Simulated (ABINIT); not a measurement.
**Electronic-structure run, with input and output: TiB₂ (part 4 of 4)**

TiB₂ (P6/mmm, 3 atoms in the cell); Kohn-Sham DFT of a periodic cell, rPW86PBE, JTH PAW PBE v2.0, no spin polarisation (ABINIT 10.8.3); cutoff 408.17 eV, 10×10×8 k-mesh, fermi-dirac of 0.05 eV. The structure derives from an entry of the Crystallography Open Database.

Geometry of the input (Å; fractional positions):
```
3.0292  0.0000  0.0000
-1.5146  2.6234  0.0000
0.0000  0.0000  3.2284
Ti 0.0000  0.0000  0.0000
B  0.6667  0.3333  0.5000
B  0.3333  0.6667  0.5000
```

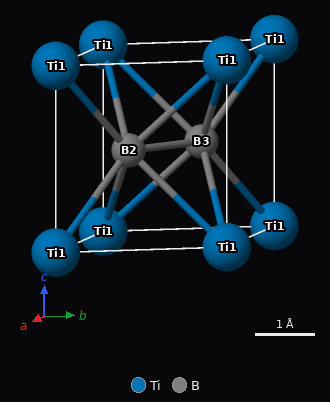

**Figure 1.** The structure (ball-and-stick view of the cell of the calculation, seen slightly off an axis; atoms are numbered from 1 in the order of the input).

What the program printed, continued
```
  4.2783E-01  6.0843E-01  7.2600E-01  7.4333E-01  7.4333E-01

--- !ResultsGS
iteration_state: {dtset: 2, }
comment   : Summary of ground state results
lattice_vectors:
- [  5.7243584,   0.0000000,   0.0000000, ]
- [ -2.8621792,   4.9574398,   0.0000000, ]
- [  0.0000000,   0.0000000,   6.1007918, ]
lattice_lengths: [   5.72436,    5.72436,    6.10079, ]
lattice_angles: [ 90.000,  90.000, 120.000, ] # degrees, (23, 13, 12)
lattice_volume:   1.7312926E+02
convergence: {deltae:  0.000E+00, res2:  0.000E+00, residm:  9.991E-13, diffor:  0.000E+00, }
etotal    :  -6.45842040E+01
entropy   :   0.00000000E+00
fermie    :   3.66504691E-01
cartesian_stress_tensor: null
pressure_GPa: null
xred      :
- [  0.0000E+00,   0.0000E+00,   0.0000E+00, Ti]
- [  6.6667E-01,   3.3333E-01,   5.0000E-01,  B]
- [  3.3333E-01,   6.6667E-01,   5.0000E-01,  B]
cartesian_forces: null
force_length_stats: {min: null, max: null, mean: null, }
...

 Integrated electronic density in atomic spheres:
 ------------------------------------------------
 Atom  Sphere_radius  Integrated_density
    1        2.30803         10.35887762
    2        1.70617          1.94042732
    3        1.70617          1.94042732

================================================================================

 ----iterations are completed or convergence reached----

 Mean square residual over all n,k,spin=   46.148E-14; max=  99.912E-14
 reduced coordinates (array xred) for    3 atoms
       0.000000000000      0.000000000000      0.000000000000
       0.666666666667      0.333333333333      0.500000000000
       0.333333333333      0.666666666667      0.500000000000

 cartesian coordinates (angstrom) at end:
    1      0.00000000000000     0.00000000000000     0.00000000000000
    2      1.51459999897696     0.87445471711930     1.61419999889384
    3      0.00000000001764     1.74890943423860     1.61419999889384
 length scales=  5.724358376700  5.724358376600  6.100791820700 bohr
              =  3.029199997936  3.029199997883  3.228399997788 angstroms
 Eigenvalues (hartree) for nkpt=  56  k points:
 kpt#   1, nband= 17, wtk=  1.00000, kpt=  0.0000  0.0000  0.0000 (reduced coord)
  -1.72901   -0.85772   -0.84656   -0.84656   -0.12625    0.27268    0.27268    0.28319
   0.29225    0.43752    0.43752    0.50090    0.50090    0.58174    0.58174    0.62357
   0.70338
 kpt#   2, nband= 17, wtk=  1.00000, kpt=  0.0556  0.0000  0.0000 (reduced coord)
  -1.72895   -0.85765   -0.84701   -0.84666   -0.12406    0.26632    0.27231    0.28137
   0.29338    0.43687    0.44136    0.49157    0.49294    0.59095    0.59577    0.63034
   0.70418
 kpt#   3, nband= 17, wtk=  1.00000, kpt=  0.1111  0.0000  0.0000 (reduced coord)
  -1.72878   -0.85743   -0.84832   -0.84696   -0.11755    0.24856    0.27106    0.27664
   0.29656    0.43503    0.45188    0.47304    0.47862    0.60729    0.62823    0.65122
   0.69197
 kpt#   4, nband= 17, wtk=  1.00000, kpt=  0.1667  0.0000  0.0000 (reduced coord)
  -1.72852   -0.85710   -0.85031   -0.84741   -0.10687    0.22272    0.26870    0.27050
   0.30041    0.43224    0.45597    0.46649    0.46692    0.62042    0.66784    0.66982
   0.68353
 kpt#   5, nband= 17, wtk=  1.00000, kpt=  0.2222  0.0000  0.0000 (reduced coord)
  -1.72819   -0.85669   -0.85272   -0.84797   -0.09229    0.19211    0.26434    0.26513
   0.30267    0.42890    0.44594    0.46033    0.48174    0.62966    0.64537    0.70708
   0.71777
 kpt#   6, nband= 17, wtk=  1.00000, kpt=  0.2778  0.0000  0.0000 (reduced coord)
  -1.72785   -0.85626   -0.85527   -0.84855   -0.07410    0.15914    0.25903    0.26070
   0.30149    0.42542    0.44568    0.45865    0.49338    0.63018    0.63592    0.70456
   0.76248
 kpt#   7, nband= 17, wtk=  1.00000, kpt=  0.3333  0.0000  0.0000 (reduced coord)
  -1.72753   -0.85763   -0.85585   -0.84911   -0.05264    0.12536    0.25498    0.25609
   0.29721    0.42222    0.45435    0.46047    0.49798    0.62571    0.64006    0.69677
   0.79860
 kpt#   8, nband= 17, wtk=  1.00000, kpt=  0.3889  0.0000  0.0000 (reduced coord)
  -1.72727   -0.85954   -0.85552   -0.84955   -0.02826    0.09182    0.25212    0.25225
   0.29201    0.41966    0.46383    0.46780    0.49636    0.62999    0.64276    0.68540
   0.82712
 kpt#   9, nband= 17, wtk=  1.00000, kpt=  0.4444  0.0000  0.0000 (reduced coord)
  -1.72709   -0.86078   -0.85530   -0.84985   -0.00130    0.05925    0.24946    0.25072
   0.28804    0.41802    0.46680    0.48018    0.49297    0.63652    0.64448    0.67437
   0.84476
 kpt#  10, nband= 17, wtk=  1.00000, kpt=  0.5000  0.0000  0.0000 (reduced coord)
  -1.72703   -0.86121   -0.85522   -0.84995    0.02586    0.03020    0.24853    0.25024
   0.28658    0.41745    0.46796    0.48530    0.49144    0.63945    0.64518    0.66954
   0.85050
 kpt#  11, nband= 17, wtk=  1.00000, kpt=  0.4667  0.0667  0.0000 (reduced coord)
  -1.72701   -0.86101   -0.85520   -0.85036    0.02830    0.03152    0.22661    0.25232
   0.30662    0.40226    0.46391    0.48310    0.50857    0.63850    0.65170    0.67760
   0.84555
 kpt#  12, nband= 17, wtk=  1.00000, kpt=  0.4333  0.1333  0.0000 (reduced coord)
  -1.72695   -0.86041   -0.85512   -0.85150    0.03545    0.03549    0.19152    0.25853
   0.33678    0.37440    0.45366    0.47654    0.54170    0.63576    0.66918    0.70039
   0.83240
 kpt#  13, nband= 17, wtk=  1.00000, kpt=  0.4000  0.2000  0.0000 (reduced coord)
  -1.72688   -0.85945   -0.85503   -0.85317    0.04215    0.04675    0.15492    0.26875
   0.34638    0.36704    0.44085    0.46589    0.57631    0.63144    0.69327    0.73252
   0.81687
 kpt#  14, nband= 17, wtk=  1.00000, kpt=  0.3667  0.2667  0.0000 (reduced coord)
  -1.72681   -0.85821   -0.85504   -0.85495    0.05157    0.06039    0.12027    0.28275
   0.32129    0.39621    0.42844    0.45209    0.60502    0.62601    0.71943    0.75358
   0.81876
 kpt#  15, nband= 17, wtk=  1.00000, kpt=  0.3333  0.3333  0.0000 (reduced coord)
  -1.72679   -0.85676   -0.85676   -0.85491    0.06382    0.06382    0.10066    0.30017
   0.30017    0.41825    0.41825    0.44112    0.62006    0.62006    0.74238    0.74238
   0.84598
 kpt#  16, nband= 17, wtk=  1.00000, kpt=  0.3000  0.3000  0.0000 (reduced coord)
  -1.72682   -0.85799   -0.85519   -0.85496    0.03870    0.07898    0.11457    0.28346
   0.32044    0.40897    0.41135    0.45608    0.61448    0.61665    0.72172    0.75516
   0.81592
 kpt#  17, nband= 17, wtk=  1.00000, kpt=  0.2667  0.2667  0.0000 (reduced coord)
  -1.72694   -0.85850   -0.85511   -0.85359    0.00829    0.09707    0.13858    0.27132
   0.34268    0.38940    0.40831    0.47352    0.59863    0.61042    0.70274    0.75349
   0.78110
 kpt#  18, nband= 17, wtk=  1.00000, kpt=  0.2333  0.2333  0.0000 (reduced coord)
  -1.72715   -0.85817   -0.85537   -0.85206   -0.02063    0.11808    0.16549    0.26370
   0.36559    0.36909    0.40941    0.48142    0.57331    0.60939    0.68949    0.74052
   0.75246
 kpt#  19, nband= 17, wtk=  1.00000, kpt=  0.2000  0.2000  0.0000 (reduced coord)
  -1.72743   -0.85699   -0.85573   -0.85064   -0.04691    0.14183    0.19327    0.26035
   0.34970    0.38736    0.41470    0.47898    0.54573    0.61322    0.68122    0.72128
   0.73099
 kpt#  20, nband= 17, wtk=  1.00000, kpt=  0.1667  0.1667  0.0000 (reduced coord)
  -1.72778   -0.85616   -0.85512   -0.84941   -0.07004    0.16790    0.21999    0.26080
   0.33219    0.40598    0.42406    0.47109    0.51857    0.62363    0.67147    0.69879
   0.71812
 kpt#  21, nband= 17, wtk=  1.00000, kpt=  0.1333  0.1333  0.0000 (reduced coord)
  -1.72814   -0.85662   -0.85283   -0.84838   -0.08963    0.19547    0.24310    0.26435
   0.31729    0.41996    0.43718    0.46489    0.49335    0.64135    0.65583    0.67474
   0.71247
 kpt#  22, nband= 17, wtk=  1.00000, kpt=  0.1000  0.1000  0.0000 (reduced coord)
  -1.72848   -0.85705   -0.85047   -0.84758   -0.10535    0.22301    0.25985    0.26997
   0.30564    0.42908    0.45358    0.46613    0.47123    0.63571    0.65016    0.66489
   0.69893
 kpt#  23, nband= 17, wtk=  1.00000, kpt=  0.0667  0.0667  0.0000 (reduced coord)
  -1.72876   -0.85741   -0.84843   -0.84701   -0.11686    0.24785    0.26896    0.27621
   0.29772    0.43427    0.45348    0.47238    0.47664    0.61326    0.62433    0.65562
   0.69016
 kpt#  24, nband= 17, wtk=  1.00000, kpt=  0.0333  0.0333  0.0000 (reduced coord)
  -1.72894   -0.85764   -0.84705   -0.84667   -0.12389    0.26592    0.27214    0.28123
   0.29350    0.43679    0.44170    0.49112    0.49220    0.59201    0.59631    0.63093
   0.70427
 kpt#  25, nband= 17, wtk=  1.00000, kpt=  0.0000  0.0000  0.0000 (reduced coord)
  -1.72901   -0.85772   -0.84656   -0.84656   -0.12625    0.27268    0.27268    0.28319
   0.29225    0.43752    0.43752    0.50090    0.50090    0.58174    0.58174    0.62357
   0.70338
 kpt#  26, nband= 17, wtk=  1.00000, kpt=  0.0000  0.0000  0.0714 (reduced coord)
  -1.72898   -0.85808   -0.84653   -0.84653   -0.12376    0.25404    0.27464    0.27464
   0.31873    0.43115    0.43115    0.49660    0.49660    0.59135    0.59135    0.62274
   0.71201
 kpt#  27, nband= 17, wtk=  1.00000, kpt=  0.0000  0.0000  0.1429 (reduced coord)
  -1.72891   -0.85909   -0.84645   -0.84645   -0.11647    0.21910    0.28050    0.28050
   0.34633    0.41627    0.41627    0.48438    0.48438    0.61568    0.61568    0.62046
   0.72056
 kpt#  28, nband= 17, wtk=  1.00000, kpt=  0.0000  0.0000  0.2143 (reduced coord)
  -1.72880   -0.86053   -0.84633   -0.84633   -0.10497    0.18383    0.29012    0.29012
   0.37122    0.39929    0.39929    0.46595    0.46595    0.61732    0.64749    0.64749
   0.72185
 kpt#  29, nband= 17, wtk=  1.00000, kpt=  0.0000  0.0000  0.2857 (reduced coord)
  -1.72869   -0.86213   -0.84620   -0.84620   -0.09036    0.15014    0.30324    0.30324
   0.38400    0.38400    0.39318    0.44353    0.44353    0.61396    0.68127    0.68127
   0.72345
 kpt#  30, nband= 17, wtk=  1.00000, kpt=  0.0000  0.0000  0.3571 (reduced coord)
  -1.72858   -0.86355   -0.84609   -0.84609   -0.07462    0.12052    0.31928    0.31928
   0.37222    0.37222    0.41122    0.41949    0.41949    0.61106    0.71224    0.71224
   0.72480
 kpt#  31, nband= 17, wtk=  1.00000, kpt=  0.0000  0.0000  0.4286 (reduced coord)
  -1.72851   -0.86453   -0.84601   -0.84601   -0.06131    0.09880    0.33668    0.33668
   0.36487    0.36487    0.39676    0.39676    0.42345    0.60912    0.72569    0.73486
   0.73486
 kpt#  32, nband= 17, wtk=  1.00000, kpt=  0.0000  0.0000  0.5000 (reduced coord)
  -1.72848   -0.86488   -0.84598   -0.84598   -0.05579    0.09047    0.34736    0.34736
   0.36238    0.36238    0.38421    0.38421    0.42783    0.60843    0.72600    0.74333
   0.74333
 kpt#  33, nband= 17, wtk=  1.00000, kpt=  0.0556  0.0000  0.5000 (reduced coord)
  -1.72842   -0.86477   -0.84641   -0.84607   -0.05474    0.09332    0.32086    0.32369
   0.37899    0.38543    0.38630    0.38739    0.42867    0.61296    0.72875    0.73834
   0.74563
 kpt#  34, nband= 17, wtk=  1.00000, kpt=  0.1111  0.0000  0.5000 (reduced coord)
  -1.72826   -0.86448   -0.84767   -0.84635   -0.05157    0.10171    0.28584    0.29608
   0.36520    0.39244    0.41075    0.41869    0.43113    0.62383    0.71597    0.74800
   0.75279
 kpt#  35, nband= 17, wtk=  1.00000, kpt=  0.1667  0.0000  0.5000 (reduced coord)
  -1.72800   -0.86403   -0.84957   -0.84678   -0.04626    0.11521    0.24961    0.27106
   0.34674    0.40229    0.43282    0.43499    0.44880    0.63483    0.69384    0.76553
   0.77037
 kpt#  36, nband= 17, wtk=  1.00000, kpt=  0.2222  0.0000  0.5000 (reduced coord)
  -1.72768   -0.86348   -0.85189   -0.84730   -0.03880    0.13306    0.21375    0.24930
   0.32694    0.41524    0.43985    0.45238    0.47578    0.63939    0.66975    0.78463
   0.79909
 kpt#  37, nband= 17, wtk=  1.00000, kpt=  0.2778  0.0000  0.5000 (reduced coord)
  -1.72734   -0.86289   -0.85433   -0.84785   -0.02927    0.15412    0.17952    0.23116
   0.30790    0.43031    0.44520    0.47050    0.49809    0.63344    0.64528    0.81026
   0.83214
 kpt#  38, nband= 17, wtk=  1.00000, kpt=  0.3333  0.0000  0.5000 (reduced coord)
  -1.72702   -0.86233   -0.85661   -0.84837   -0.01791    0.14808    0.17689    0.21685
   0.29066    0.44604    0.45040    0.48807    0.51495    0.61812    0.62126    0.84212
   0.84397
 kpt#  39, nband= 17, wtk=  1.00000, kpt=  0.3889  0.0000  0.5000 (reduced coord)
  -1.72677   -0.86188   -0.85845   -0.84879   -0.00549    0.12087    0.19937    0.20654
   0.27544    0.45476    0.46036    0.50548    0.52639    0.59847    0.59941    0.81544
   0.85448
 kpt#  40, nband= 17, wtk=  1.00000, kpt=  0.4444  0.0000  0.5000 (reduced coord)
  -1.72660   -0.86158   -0.85964   -0.84907    0.00578    0.10055    0.20031    0.21890
   0.26217    0.45768    0.47066    0.52194    0.53290    0.57849    0.58447    0.79722
   0.85272
 kpt#  41, nband= 17, wtk=  1.00000, kpt=  0.5000  0.0000  0.5000 (reduced coord)
  -1.72654   -0.86148   -0.86006   -0.84916    0.01087    0.09240    0.19823    0.22896
   0.25460    0.45870    0.47446    0.53102    0.53501    0.56819    0.57879    0.79078
   0.85238
 kpt#  42, nband= 17, wtk=  1.00000, kpt=  0.4667  0.0667  0.5000 (reduced coord)
  -1.72652   -0.86144   -0.85986   -0.84956    0.01262    0.09147    0.19406    0.23120
   0.25419    0.45880    0.47706    0.52760    0.53082    0.57761    0.58662    0.75430
   0.89238
 kpt#  43, nband= 17, wtk=  1.00000, kpt=  0.4333  0.1333  0.5000 (reduced coord)
  -1.72646   -0.86134   -0.85927   -0.85066    0.01786    0.08823    0.18355    0.23729
   0.25316    0.45905    0.48470    0.52012    0.53013    0.57372    0.62542    0.70426
   0.86295
 kpt#  44, nband= 17, wtk=  1.00000, kpt=  0.4000  0.2000  0.5000 (reduced coord)
  -1.72639   -0.86122   -0.85835   -0.85227    0.02657    0.08151    0.17150    0.24533
   0.25215    0.45931    0.49689    0.51756    0.52877    0.56585    0.66255    0.67552
   0.83321
 kpt#  45, nband= 17, wtk=  1.00000, kpt=  0.3667  0.2667  0.5000 (reduced coord)
  -1.72632   -0.86110   -0.85714   -0.85407    0.03875    0.07009    0.16278    0.25196
   0.25207    0.45950    0.51300    0.51887    0.52641    0.55181    0.63599    0.73282
   0.80618
 kpt#  46, nband= 17, wtk=  1.00000, kpt=  0.3333  0.3333  0.5000 (reduced coord)
  -1.72629   -0.86105   -0.85573   -0.85573    0.05434    0.05434    0.15983    0.25344
   0.25344    0.45960    0.52266    0.52266    0.53232    0.53232    0.62750    0.78288
   0.78288
 kpt#  47, nband= 17, wtk=  1.00000, kpt=  0.3000  0.3000  0.5000 (reduced coord)
  -1.72633   -0.86112   -0.85693   -0.85422    0.03631    0.07330    0.16250    0.24631
   0.25731    0.45928    0.51191    0.51710    0.52751    0.55400    0.63518    0.76250
   0.76405
 kpt#  48, nband= 17, wtk=  1.00000, kpt=  0.2667  0.2667  0.5000 (reduced coord)
  -1.72645   -0.86132   -0.85743   -0.85268    0.01811    0.09554    0.16993    0.23051
   0.26415    0.45757    0.49278    0.50944    0.53143    0.57699    0.65735    0.72746
   0.74997
 kpt#  49, nband= 17, wtk=  1.00000, kpt=  0.2333  0.2333  0.5000 (reduced coord)
  -1.72665   -0.86168   -0.85711   -0.85120    0.00108    0.12093    0.18152    0.20860
   0.27429    0.45352    0.47478    0.49953    0.53129    0.59976    0.69242    0.69974
   0.74046
 kpt#  50, nband= 17, wtk=  1.00000, kpt=  0.2000  0.2000  0.5000 (reduced coord)
  -1.72693   -0.86217   -0.85598   -0.84985   -0.01403    0.14928    0.18387    0.19695
   0.28785    0.44586    0.45896    0.48740    0.52331    0.62005    0.68398    0.73496
   0.73779
 kpt#  51, nband= 17, wtk=  1.00000, kpt=  0.1667  0.1667  0.5000 (reduced coord)
  -1.72727   -0.86276   -0.85419   -0.84867   -0.02689    0.15910    0.18033    0.21603
   0.30461    0.43257    0.44844    0.47307    0.50579    0.63467    0.68148    0.73255
   0.79038
 kpt#  52, nband= 17, wtk=  1.00000, kpt=  0.1333  0.1333  0.5000 (reduced coord)
  -1.72763   -0.86338   -0.85199   -0.84770   -0.03738    0.13635    0.21366    0.23852
   0.32390    0.41727    0.44132    0.45637    0.48083    0.64034    0.68949    0.73220
   0.83946
 kpt#  53, nband= 17, wtk=  1.00000, kpt=  0.1000  0.1000  0.5000 (reduced coord)
  -1.72796   -0.86397   -0.84973   -0.84694   -0.04548    0.11714    0.24869    0.26409
   0.34443    0.40361    0.43567    0.43682    0.45158    0.63600    0.70390    0.73280
   0.79587
 kpt#  54, nband= 17, wtk=  1.00000, kpt=  0.0667  0.0667  0.5000 (reduced coord)
  -1.72824   -0.86445   -0.84777   -0.84640   -0.05123    0.10260    0.28453    0.29225
   0.36387    0.39307    0.41375    0.42022    0.43141    0.62479    0.72104    0.73288
   0.76360
 kpt#  55, nband= 17, wtk=  1.00000, kpt=  0.0333  0.0333  0.5000 (reduced coord)
  -1.72842   -0.86477   -0.84645   -0.84608   -0.05465    0.09355    0.31987    0.32221
   0.37858    0.38646    0.38690    0.38822    0.42874    0.61330    0.72960    0.73652
   0.74664
 kpt#  56, nband= 17, wtk=  1.00000, kpt=  0.0000  0.0000  0.5000 (reduced coord)
  -1.72848   -0.86488   -0.84598   -0.84598   -0.05579    0.09047    0.34736    0.34736
   0.36238    0.36238    0.38421    0.38421    0.42783    0.60843    0.72600    0.74333
   0.74333

== END DATASET(S) ==============================================================
================================================================================

 -outvars: echo values of variables after computation  --------
            acell      5.7243583767E+00  5.7243583766E+00  6.1007918207E+00 Bohr
           etotal1    -6.4584203956E+01
            fcart1    -0.0000000000E+00  2.7157619110E-29 -0.0000000000E+00
                      -0.0000000000E+00 -4.0736428665E-29 -0.0000000000E+00
                      -0.0000000000E+00  1.3578809555E-29 -0.0000000000E+00
            rprim      1.0000000000E+00  0.0000000000E+00  0.0000000000E+00
                      -5.0000000000E-01  8.6602540380E-01  0.0000000000E+00
                       0.0000000000E+00  0.0000000000E+00  1.0000000000E+00
           strten1    -1.1069511918E-04 -1.1069511920E-04 -1.8105146071E-04
                       0.0000000000E+00  0.0000000000E+00 -2.0411804263E-13
           xangst      0.0000000000E+00  0.0000000000E+00  0.0000000000E+00
                       1.5145999990E+00  8.7445471712E-01  1.6141999989E+00
                       1.7639201954E-11  1.7489094342E+00  1.6141999989E+00
             xred      0.0000000000E+00  0.0000000000E+00  0.0000000000E+00
                       6.6666666667E-01  3.3333333333E-01  5.0000000000E-01
                       3.3333333333E-01  6.6666666667E-01  5.0000000000E-01
 Calculation completed.
```

The rPW86PBE band structure behind this (3 atoms in its input) needed 30 s of wall time on one thread of Arm Neoverse V1. The command was `abinit run.abi > log 2>&1`. The host was shared with other jobs.
